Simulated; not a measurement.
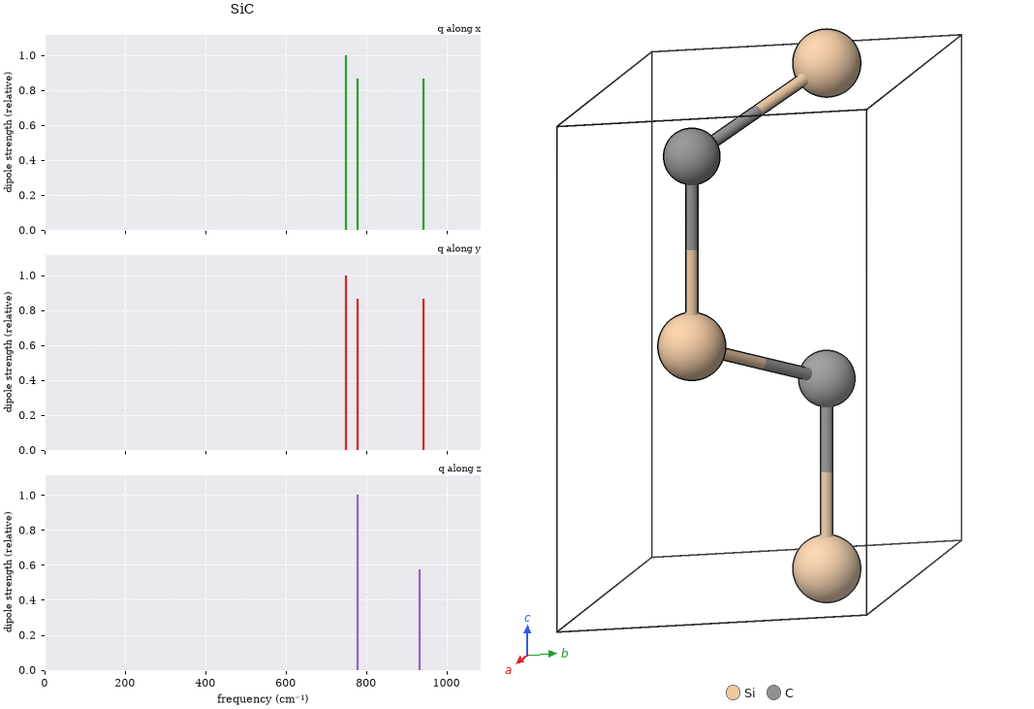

Figure. Polar optical modes, transverse and longitudinal, for each direction of approach to the zone centre for SiC, space group P6_3mc (No. 186). Each panel is scaled to its strongest line. The conventional cell is drawn beside the plot.

Along x the polar lines lie at 749.5, 778.2, 943.2 cm⁻¹; along y the polar lines lie at 749.5, 778.2, 943.2 cm⁻¹; along z the polar lines lie at 778.2, 934.4 cm⁻¹ (lines above 2 % of the strongest).

Calculation: optical phonons of an insulator on the approach to the zone centre along x, y and z with the field of polar modes, imaginary frequencies are negative; plane waves with PAW datasets. Level: PBE, no spin polarisation.

| setting | value |
| --- | --- |
| wave cutoff | 420 eV |
| k mesh | 12×12×6 |
| occupations | fixed |
| pressure | 0 GPa |

The given structure:
```
CELL_PARAMETERS angstrom
3.09198 0.00000 0.00000
-1.54599 2.67773 0.00000
0.00000 0.00000 5.07428
ATOMIC_POSITIONS crystal
Si 0.33333 0.66667 0.00458
Si 0.66667 0.33333 0.50458
C 0.33333 0.66667 0.38042
C 0.66667 0.33333 0.88042
```

Input file:
```
crystal:
  lattice:
    - [3.0919751426, 0.0, 0.0]
    - [-1.5459875713, 2.6777290214, 0.0]
    - [0.0, 0.0, 5.0742780818]
  atoms:
    - { symbol: Si, position: [0.3333333333, 0.6666666667, 0.0045797642] }
    - { symbol: Si, position: [0.6666666667, 0.3333333333, 0.5045797642] }
    - { symbol: C, position: [0.3333333333, 0.6666666667, 0.3804202358] }
    - { symbol: C, position: [0.6666666667, 0.3333333333, 0.8804202358] }
basis:
  ecutwfc: 420
kpoints:
  mp_grid: { grid: [12, 12, 6] }
hamiltonian:
  xc: pbe
scf:
  occupations: { method: fixed }
output:
  eigenvalues: true
phonons:
  method: dfpt
  dielectric: true
  rigid_motions: translations
  raman: true
  eigenvectors: true
```

Command:
```bash
dft run input.yaml --threads 1 --pin off --max-ram 3072MiB --backend cpu --events-out ev --progress --plain --runs-dir out
```

Time and hardware: the PBE phonon run behind this took 10 min on one thread of Intel Xeon Platinum 8259CL (Skylake/Cascade Lake), with a peak memory of 1.7 GiB. The host was shared, so the time is rough. The program was a development build.
